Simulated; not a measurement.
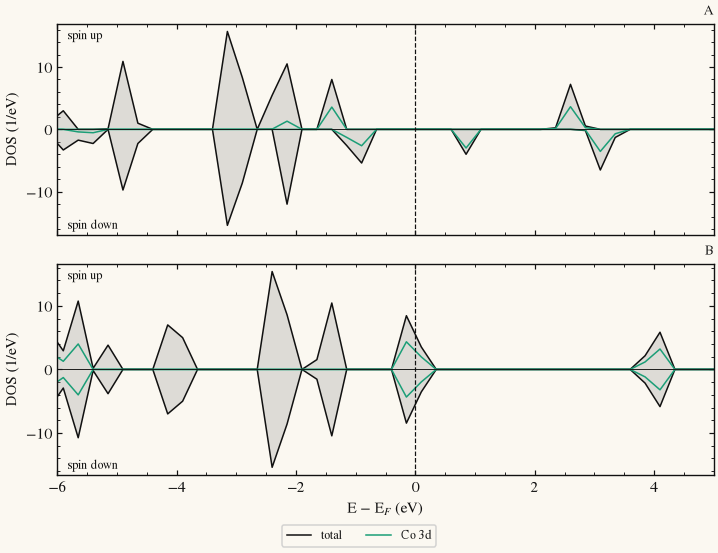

Spin-resolved densities of states of Rb₂CoF₆, space group Fm-3m, 9 atoms in the cell, a database entry, rescaled, in two magnetic states on the same cell (spin down negative; each from its own Fermi level; a run without spin polarisation is drawn as two equal halves). Method: DFT with PBE, PAW plane waves, Ueff = 4.55 eV on Co d, spin-polarised, 5×5×5 k mesh, cold smearing of 0.032 eV.

Which panel is which state: non-magnetic and ferromagnetic?

Answer. A is ferromagnetic (net moment 1.0 μB, local moments 1.1 μB in all, gap 1.85 eV); B is non-magnetic (metal). Unequal spin channels mark a net moment; equal ones mean that moments cancel or are absent.

Which of these states is lowest in energy?

Answer. The ferromagnetic one; the non-magnetic state lies 84 meV an atom higher. Other orders weren't compared here.

The atoms aren't at rest in this cell (largest force 5.6 eV/Å), so the relaxed material can differ.

Of two timed runs behind this (inputs of 9 atoms), the shorter took 2.1 min of wall time and the longer 2.5 min, on 2 threads (processor not recorded). The program was a development build.
